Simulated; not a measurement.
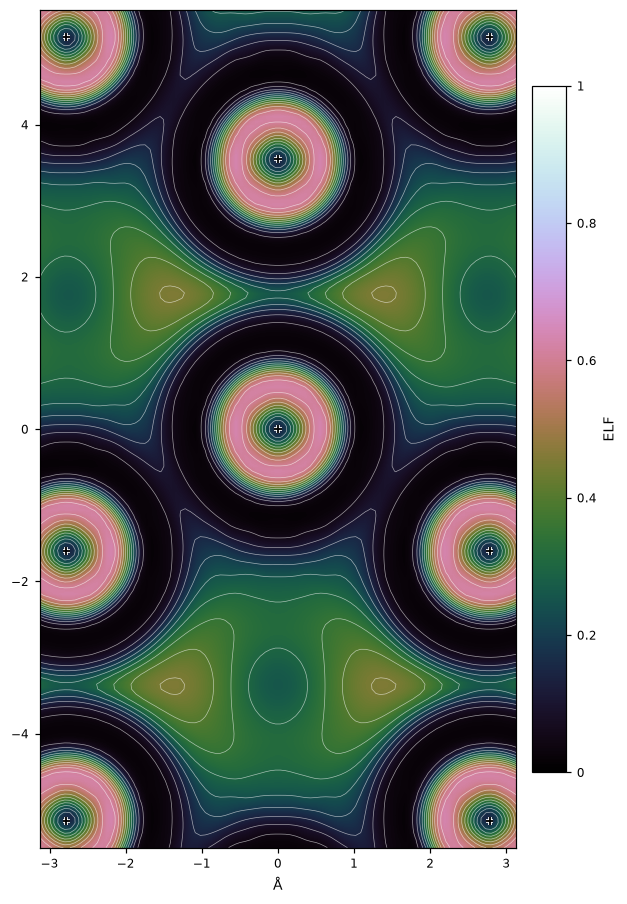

The ELF on a plane through atoms (crosses mark nuclei in the plane).

These are results of an electronic-structure code, DFT PBEsol, scalar-relativistic, plane waves, PAW, not measurements.

Candidates:
A. Ta, a = 24.95 Å, b = 4.67 Å, c = 2.86 Å, α = 90.00°, β = 94.38°, γ = 90.00°. Space group C2/m; not relaxed (largest force 0.9 eV/Å); computed pressure about −10 GPa in this cell; computed without spin polarisation.
B. Na$_{2}$Au, a = 7.28 Å, b = 7.28 Å, c = 5.56 Å, α = 90.00°, β = 90.00°, γ = 90.00°. Space group I4/mcm.
C. MnSb, a = 4.00 Å, b = 4.00 Å, c = 5.35 Å, α = 90.00°, β = 90.00°, γ = 120.00°. Space group P6₃/mmc; changed on purpose from its base cell (uniaxial strain along c, a, b and atoms relaxed: -2.0 %); spin-polarised.

### Which candidate gave the map?

Candidate B: Na$_{2}$Au on the (110) plane of the conventional cell, which holds Na. Na–Na (3.21 Å): the ELF is about 0.10 at the midpoint: no shared electron pair shows on this line.

Timing: 3 timed runs behind this (inputs of 4 to 12 atoms) took 78 s to 5.6 min of wall time each, on 1 to 2 threads of various Arm Neoverse and Intel Xeon processors. The hosts were shared with other jobs. The program was a development build.
